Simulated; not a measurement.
Cell and atoms:

```
Mo S
1.0
     3.18430    0.00000    0.00000
    -1.59215    2.75769    0.00000
     0.00000    0.00000   19.44630
Mo S
3 6
Direct
  0.00000 0.00000 0.00022
  0.66667 0.33333 0.33356
  0.33333 0.66667 0.66689
  0.33333 0.66667 0.25374
  0.66667 0.33333 0.08004
  0.00000 0.00000 0.58707
  0.33333 0.66667 0.41337
  0.66667 0.33333 0.92040
  0.00000 0.00000 0.74670
```

Q: Interpret the file: composition, symmetry and coordination.

A: The stoichiometry is MoS₂. Space group R3m (No. 160), lattice rhombohedral (trigonal R). Content of the cell: 3 Mo, 6 S (Z = 3). Mo is surrounded by six S in a trigonal prismatic arrangement at 2.41 Å. S sits among three Mo in a trigonal pyramidal arrangement at 2.41 Å. Some metal-metal contacts may not be counted. The contacts within bonding distance build MoS2 layers parallel to (001).

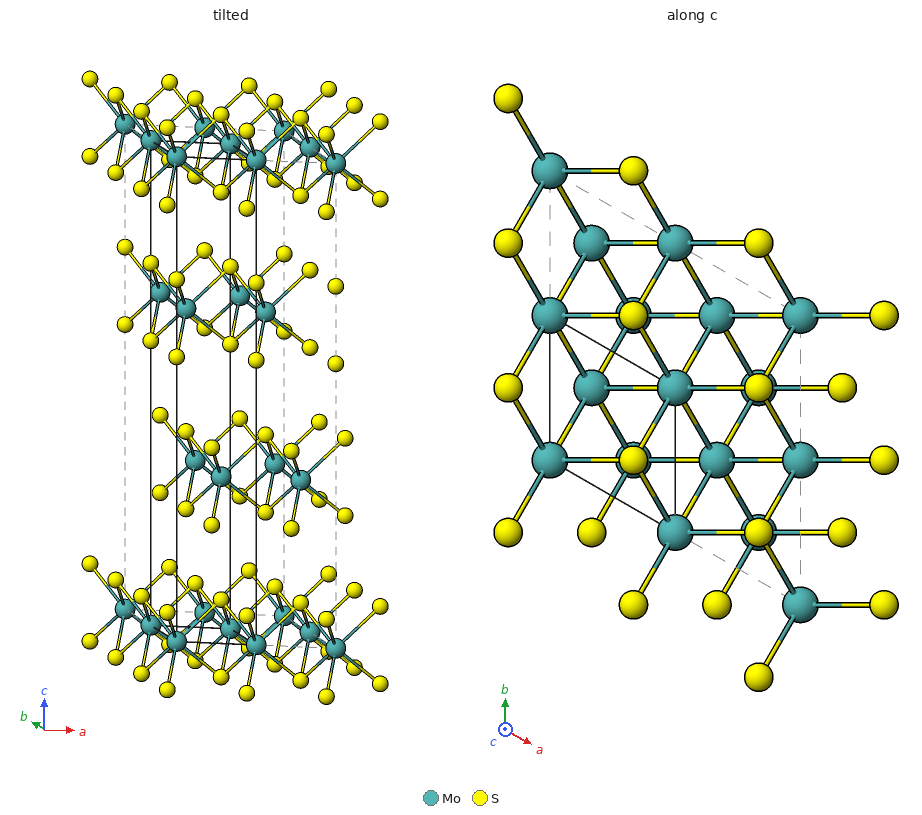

Structure drawing (ball-and-stick), viewed slightly off an axis and along the c axis. 2×2×1 cells are drawn; the solid outline is the conventional unit cell. Some atoms of the next cells are drawn as well. Colours: molybdenum teal, sulfur yellow.

The structure was taken from a structure listed in the Materials Project. Earlier steps of the study, as a rule a relaxation of our own, may have changed the cell and positions, so they can lie some per cent off the listed ones. It went into a calculation with the program.

Time and hardware: a run of the PBEsol single point behind this (3 atoms in its input) needed 13 s (wall time) on one thread of Arm Neoverse V2, with a peak memory of 0.35 GiB. Command: `dft run input.yaml --threads 1 --pin off --max-ram 2560MiB --backend cpu --events-out ev --progress --plain --runs-dir out`. The host was shared, and the program was a development build.
